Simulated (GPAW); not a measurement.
System: SiO₂, space group P6_422 (No. 181), 9 atoms in the cell.

```
Si O
1.0
     5.06052    0.00000    0.00000
    -2.53026    4.38254    0.00000
     0.00000    0.00000    5.54135
Si O
3 6
Direct
  0.50000 0.00000 0.00000
  0.50000 0.50000 0.66667
  0.00000 0.50000 0.33333
  0.20861 0.79139 0.16667
  0.20861 0.41721 0.50000
  0.41721 0.20861 0.83333
  0.79139 0.20861 0.16667
  0.79139 0.58279 0.50000
  0.58279 0.79139 0.83333
```

Computed with GPAW 26.7.0: LDA, the program's PAW data sets (release 1.2.1) made for this functional, no spin polarisation, no spin-orbit coupling, 4×4×3 k mesh, 800 eV cutoff, Fermi-Dirac smearing of 0.05 eV.

What will the band structure look like? The path is Γ–M–K–Γ–A–L–H–A|L–M|K–H.

The bands leave a gap. The gap along this path is 5.48 eV and indirect, from the valence-band top between Γ and A to the conduction-band bottom at Γ; the smallest direct gap is 5.68 eV, at Γ. At M the top valence band lies only 0.01 eV lower. The top valence band spans 0.7 eV and the lowest conduction band 3.1 eV. The direct gaps are 7.30 eV at A, 8.32 eV at K and 9.23 eV at H.

LDA, GGA and most meta-GGA functionals understate gaps. The usual form of SiO2 is α-quartz.

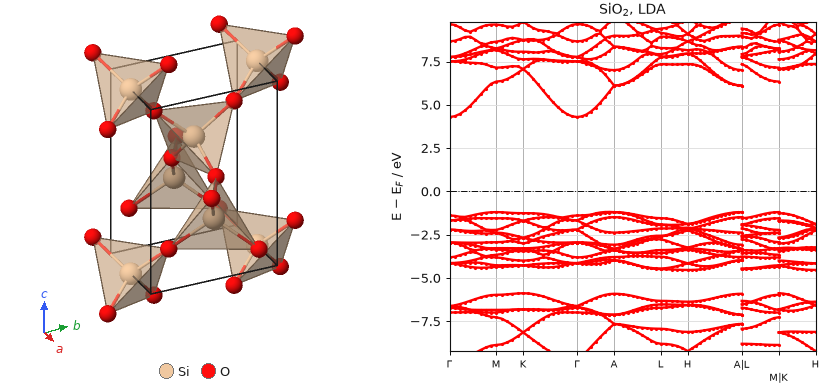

Band structure, beside the structure. Energies are counted from the Fermi level.

Cost: the LDA band structure behind this (9 atoms in its input) took 9.6 min of wall time on one thread of Arm Neoverse V1. The host was shared, so the time is rough.
